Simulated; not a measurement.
```xyz
4
Lattice="2.9528 0.0000 0.0000 0.0000 2.9528 0.0000 0.0000 0.0000 4.1361" Properties=species:S:1:pos:R:3 pbc="T T T"
Ni    0.0000    0.0000    0.0000
Co    1.4764    1.4764    2.0680
O     0.0000    0.0000    2.0680
O     1.4764    1.4764    0.0000
```

Space group P4/mmm; a cell that goes back to a database of computed crystals (as listed there, or changed since), not necessarily the ambient phase; computed pressure about 8 GPa in this cell; spin-polarised.

Level of theory: Kohn-Sham DFT of a periodic cell, PBE, built-in PAW.

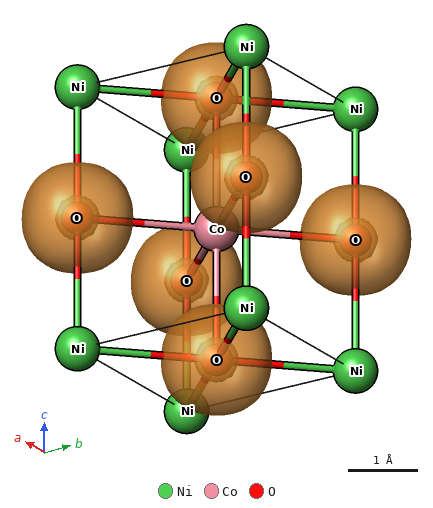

CoNiO$_{2}$. Isosurface of the electron localisation function at 0.65 (orange), seen at an oblique angle. Only the valence region is drawn (cores and ρ < 0.01 e/Å³ removed). Sticks mark near contacts.

**What do the ELF domains correspond to?**

The surface consists of two regions wrapped around O (the valence shell of each), counted in one cell of 4 atoms. Any copies at cell faces, edges or corners count once. Profiles from the grid: Ni–O (2.07 Å): the ELF peaks at about 0.85 in the valence shell of O, 0.6 Å from its nucleus, and is about 0.15 at the midpoint: no shared electron pair shows on this line. Co–O (2.07 Å): the ELF peaks at about 0.80 in the valence shell of O, 0.6 Å from its nucleus, and is about 0.15 at the midpoint (no localised pair shows between them).

The PBE single point behind this (4 atoms in its input) needed 6.8 s (wall time) on 2 threads of Intel Xeon 6975P-C (Granite Rapids), with a peak memory of 0.49 GiB. Command: `dft run input.yaml --threads 2 --pin off --max-ram 5632MiB --backend cpu --events-out ev --progress --plain --runs-dir out`. The host was shared, so the time is rough. The program was a development build.
